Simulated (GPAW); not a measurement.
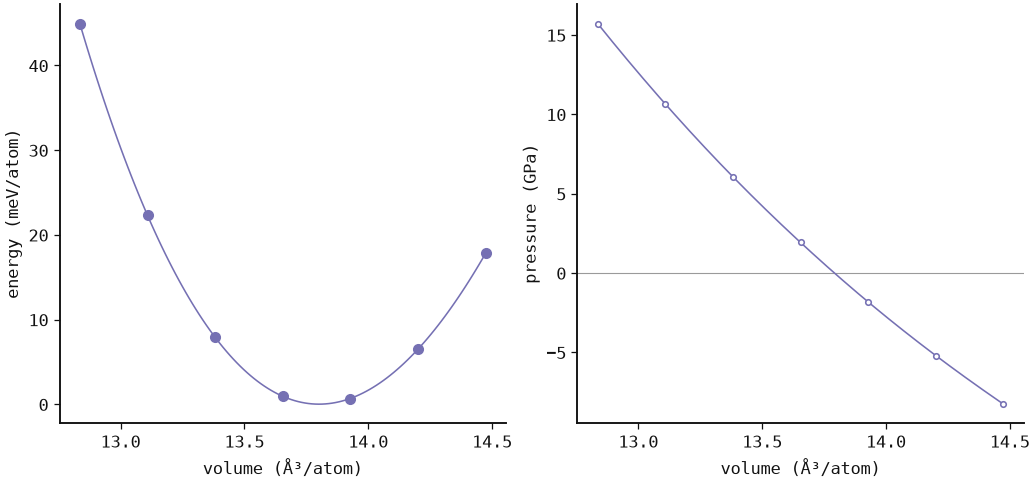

The plot gives the computed energy and pressure against volume for SiO₂, space group P6_422 (No. 181).

Cell as given: a = 5.061 Å, b = 5.061 Å, c = 5.541 Å, α = 90.00°, β = 90.00°, γ = 120.00°; 9 atoms.

Computed with GPAW 26.7.0: PAW DFT in plane waves, on a grid or in atomic orbitals, no spin polarisation; energies at scaled volumes of the given cell, shape and fractions fixed, counted from the fit's minimum, third-order Birch-Murnaghan fit. Level: LDA.

```tsv
setting	value
k mesh	4×4×3
occupations	Fermi–Dirac
smearing width	0.05 eV
potentials	GPAW PAW data sets (gpaw data 1.2.1)
wave cutoff	800 eV
program settings	basis pw
```

> What equilibrium volume and bulk modulus follow from the curve?

A third-order Birch–Murnaghan fit gives V0 = 13.80 Å³/atom, B0 = 188 GPa and B′ = 4.1.

> How does the pressure vary with volume?

It falls from 15.72 GPa at volume 12.84 Å³/atom to −8.27 GPa at 14.47 Å³/atom, and changes sign near 13.79 Å³/atom.

Note: the atomic fractions, and in a volume scan the shape, are frozen while scaling, which makes layered, chain and framework solids too stiff.

Cost: the LDA equation of state behind this (9 atoms in its input) took 10 min of wall time on one thread of Arm Neoverse V1. The host was shared with other jobs, which can slow a run.
